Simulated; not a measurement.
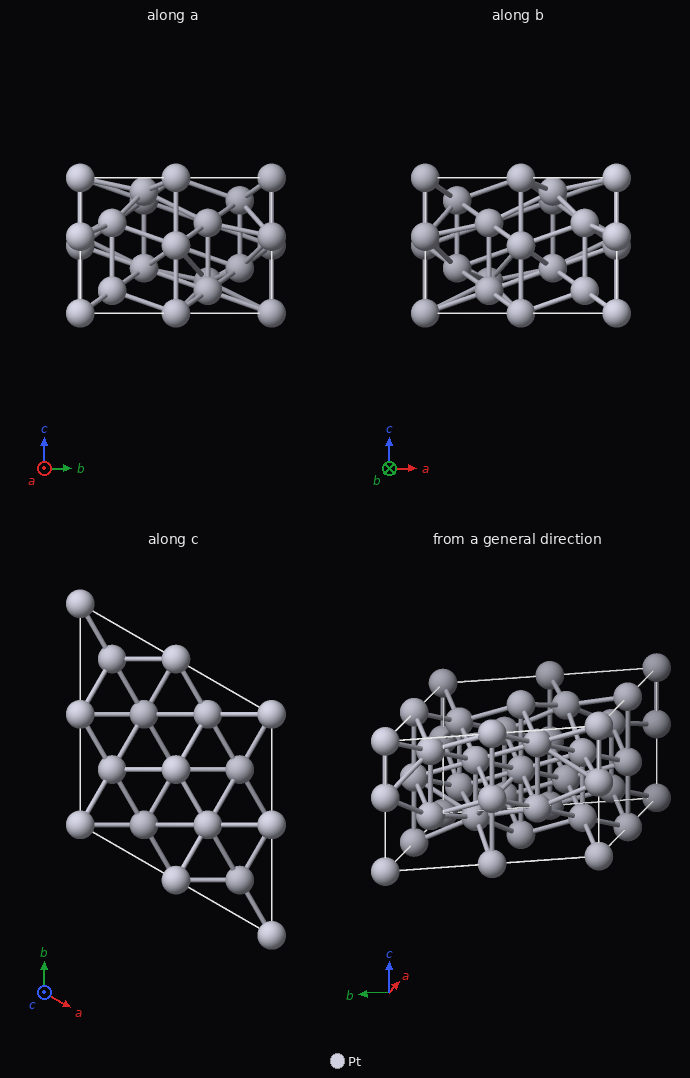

View along the a axis, along the b axis, along the c axis and from a general direction, drawn as a ball-and-stick model. The parallelepiped is the conventional unit cell.

Cell dimensions are a = 8.827 Å, b = 8.827 Å, c = 5.406 Å, α = 90.00°, β = 90.00°, γ = 120.00°.

How many atoms belong to the cell?

24 (platinum), counting shared atoms by their share.

State the lattice type.

Rhombohedral (trigonal R) lattice; the crystal system is trigonal.

The structure comes from a structure listed in the Materials Project. The cell was then strained or its atoms displaced on purpose. It was the input of a calculation with the program.

At this level of theory the cell isn't at rest (compressed, at 5 GPa and force components up to 3.1 eV/Å), so its distances can differ from those at equilibrium, the more so the softer the solid.

Cost: the PBEsol single point behind this (8 atoms in its input) took 3.8 min of wall time on one thread of Arm Neoverse V1, with a peak memory of 2 GiB. The host was shared, so the time is rough. The program was a development build.
